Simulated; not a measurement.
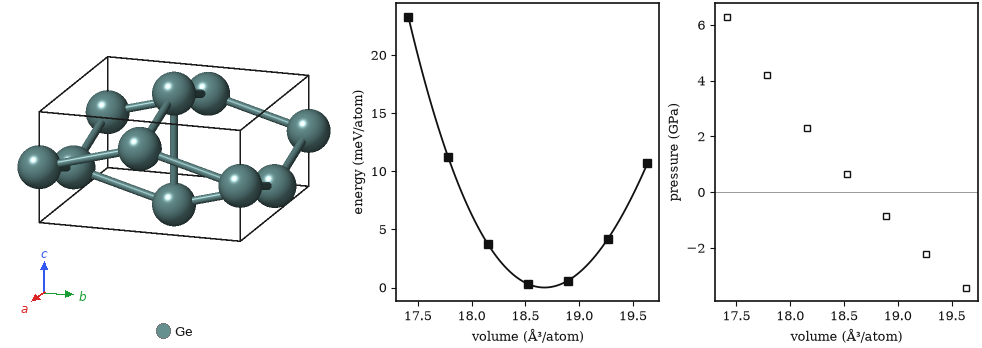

How it was computed, with an electronic-structure code: plane-wave DFT, no spin polarisation; energies at scaled volumes of the given cell, shape and fractions fixed, counted from the fit's minimum, third-order Birch-Murnaghan fit. Level: r2SCAN.

| setting | value |
| --- | --- |
| k mesh | 11×11×11 |
| occupations | Fermi–Dirac |
| smearing width | 0.05 eV |
| potentials | built-in PAW |
| wave cutoff | 500 eV |
| density cutoff | 2000 eV |

Cell as given: a = 3.900 Å, b = 3.900 Å, c = 3.900 Å, α = 97.38°, β = 97.38°, γ = 138.01°; 2 atoms.

**Figure.** Energy and pressure against volume for Ge, space group I4_1/amd (No. 141). The conventional cell is drawn beside the plot.

A third-order Birch–Murnaghan fit gives V0 = 18.68 Å³/atom, B0 = 76.5 GPa and B′ = 4.5. The energy is 23.29 meV/atom at volume 17.41 Å³/atom and 10.68 meV/atom at 19.64 Å³/atom; the lowest computed point is at volume 18.52 Å³/atom (0.31 meV/atom), and no other minimum shows. The pressure falls from 6.29 GPa at volume 17.41 Å³/atom to −3.42 GPa at 19.64 Å³/atom, and changes sign near 18.68 Å³/atom.

Note: the atomic fractions, and in a volume scan the shape, are frozen while scaling, which makes layered, chain and framework solids too stiff.

Run time: the r2SCAN equation of state behind this (2 atoms in its input) took 43 s (wall time) on 2 threads of Arm Neoverse V1. The host was shared with other jobs. The program was a development build.
